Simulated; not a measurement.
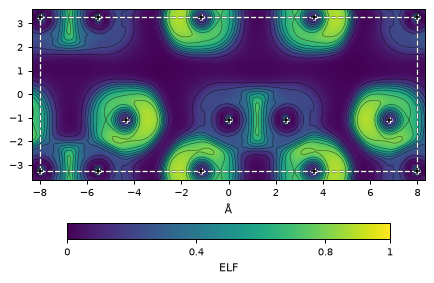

The electron localisation function on a plane through atoms (crosses mark nuclei in the plane).

Method: DFT PBE+D3(BJ), scalar-relativistic, plane waves, PAW.

Candidates:
A. Te2Mo, a = 10.34 Å, b = 10.34 Å, c = 10.34 Å, α = 71.64°, β = 71.64°, γ = 71.64°. Space group P-6m2; a cell that goes back to a database of computed crystals (as listed there, or changed since), not necessarily the ambient phase; computed without spin polarisation.
B. CuTe23Mo12 (cell charge −1, with a compensating background) (cell with a defect), a = 10.34 Å, b = 10.34 Å, c = 10.34 Å, α = 71.64°, β = 71.64°, γ = 71.64°. Spin-polarised.
C. GaSe, a = 3.77 Å, b = 3.77 Å, c = 15.97 Å, α = 90.00°, β = 90.00°, γ = 120.00°. Space group P6₃/mmc.

Q: Which system is this?

A: Candidate C: GaSe on the (110) plane of the conventional cell, which holds Ga and Se. Ga–Ga (2.44 Å): the ELF peaks at about 0.70 between the atoms. Ga–Se (2.47 Å): the ELF is about 0.70 at the midpoint.

Cost: 3 timed runs behind this (inputs of 8 to 36 atoms) took 38 s to 9.1 min of wall time each, on 1 to 4 threads of various AMD EPYC, Arm Neoverse and Intel Xeon processors. The hosts were shared with other jobs. The program was a development build.
